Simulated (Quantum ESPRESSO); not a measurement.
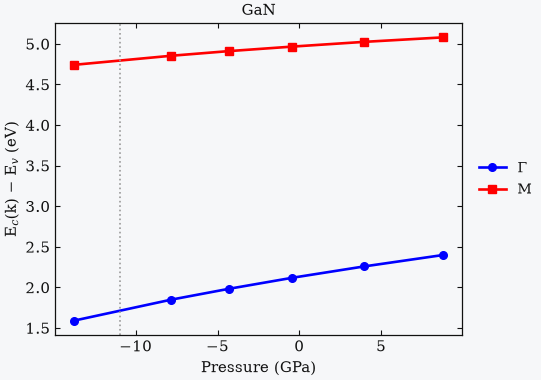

Lowest conduction level at each named k point, counted from the valence-band top at Γ. One run is left out (dotted line).

System: wurtzite GaN, space group P6_3mc, 4 atoms in the cell. The cell is scaled at fixed shape and fractional positions. At 11.31 Å³/atom, a = 3.180 Å, c = 5.166 Å (hexagonal axes). Level of theory: LDA, GBRV 1.5 LDA, no spin polarisation, no spin-orbit coupling, 10×10×5 k mesh, 612 eV cutoff, Fermi-Dirac smearing of 0.05 eV; code Quantum ESPRESSO 7.5.

```
 pressure  Γ (eV)  M (eV)  volume (Å³/atom)
−13.8 GPa    1.59    4.74             11.99
 −7.8 GPa    1.85    4.85             11.54
 −4.3 GPa    1.98    4.91             11.31
 −0.4 GPa    2.12    4.97             11.08
  3.9 GPa    2.26    5.02             10.86
  8.8 GPa    2.40    5.08             10.63
```

### What does the missing run, at −11.0 GPa, give?

Fits through the other points give 1.71 eV at Γ and 4.80 eV at M (parabolas). The run itself gives 1.72 and 4.80 eV, within 0.01 eV of the estimates.

LDA, GGA and most meta-GGA functionals understate gaps.

Time and hardware: 7 timed runs behind this (LDA single point; inputs of 4 atoms) took 24 to 34 s of wall time each (median 26 s), on one thread of Intel Xeon at 2.6 GHz (Ice Lake). Launch command: `OMP_NUM_THREADS=1 pw.x -in pw.in > pw.out`. The hosts were shared, so the times are rough.
